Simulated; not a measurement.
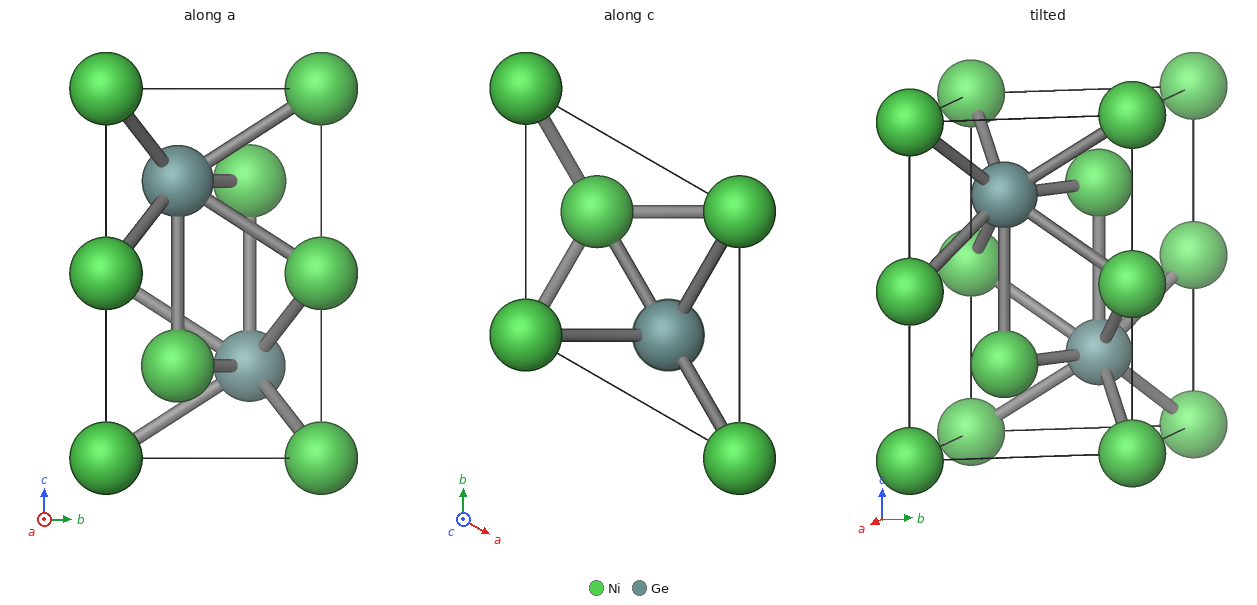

The figure gives a ball-and-stick picture of the atoms, viewed along the a axis, along the c axis and slightly off an axis. The parallelepiped is the conventional unit cell.

> What is the chemical formula?

Ni₂Ge. The cell holds 4 Ni, 2 Ge, counting shared atoms by their share.

> Which Bravais lattice does it have?

Primitive hexagonal.

> What space-group symmetry does the structure have?

P6_3/mmc (No. 194), with Ni on 2d, Ni on 2a and Ge on 2c.

> Which prototype does it follow?

Ni₂In type.

> How do the bonded atoms link up through the crystal?

The bonds build a three-dimensional framework.

The initial geometry was a structure listed in the Materials Project. The cell was then strained or its atoms displaced on purpose. A calculation with the program used it as input.

At this level of theory the run's own cell isn't at rest (compressed, at 34 GPa), so its distances can differ from those at equilibrium, the more so the softer the solid.

Timing: a run of the r2SCAN single point behind this (6 atoms in its input) took 16 s on 2 threads of virtual AMD Turin (Zen 5), with a peak memory of 0.79 GiB. The host was shared, and the program was a development build.
